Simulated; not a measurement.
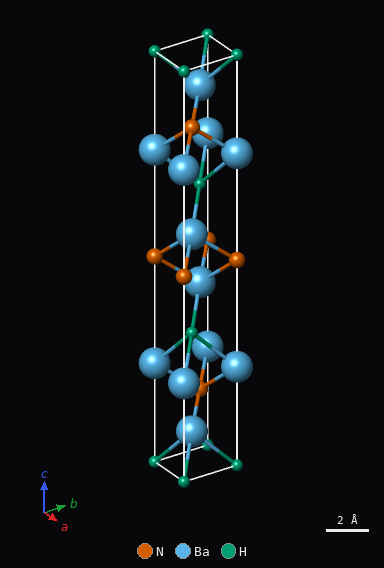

Structure drawing (ball-and-stick), viewed slightly off an axis. The conventional unit cell is drawn as a box. Cell: a = 4.07 Å, b = 4.07 Å, c = 20.70 Å, α = 90.00°, β = 90.00°, γ = 120.00°.

What is drawn is a measured structure from the Crystallography Open Database, scaled to 103.1 % of the listed volume; it hasn't been relaxed. It was the input of a calculation with the program.

**What structure is drawn here?**

The solid is Ba2HN. It takes space group R-3m (No. 166) on a rhombohedral (trigonal R) lattice. With Z = 3, the cell contains 6 Ba, 3 H, 3 N. Each N atom is coordinated by six Ba in an octahedral arrangement at about 2.8 Å. Ba bonds to three N and three H in a distorted octahedral arrangement (about 2.8 Å to N, 3.0 Å to H). Each H has six Ba in a distorted octahedral arrangement at about 3.0 Å. The bonds build a three-dimensional framework.

Setup: DFT, PAW plane waves, r2SCAN; plane-wave cutoff 500 eV, k-points about 0.24 Å⁻¹ apart, Fermi-Dirac smearing of 0.016 eV, no spin polarisation.

**Is it conducting or gapped at this level?**

A semiconductor at this level, with a gap of 1.37 eV on the k-mesh.

**How charged are the atoms, by the Bader scheme?**

Ba +1.31 e; H -0.78 e; N -1.85 e.

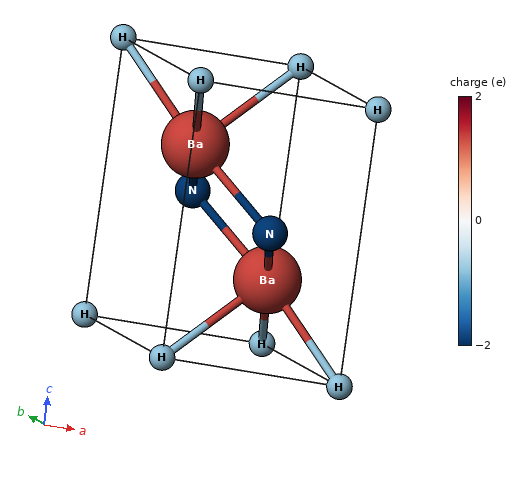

The atoms coloured by those charges. The run's cell of 4 atoms is drawn, so axes and origin can differ from the first picture.

**Are forces and stress small enough to call this relaxed?**

No. The largest force is 0.29 eV/Å, on Ba. The pressure is -1.6 GPa, so the cell would contract.

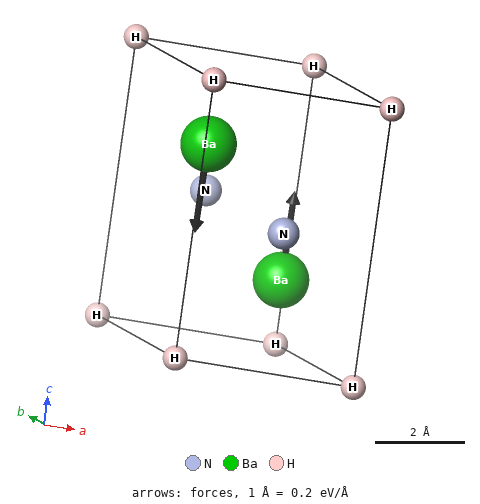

The forces as arrows. The run's cell of 4 atoms is drawn, so axes and origin can differ from the first picture.

Cost: the run behind this (4 atoms in its input) took 46 s of wall time on one thread (processor not recorded). The program was a development build.
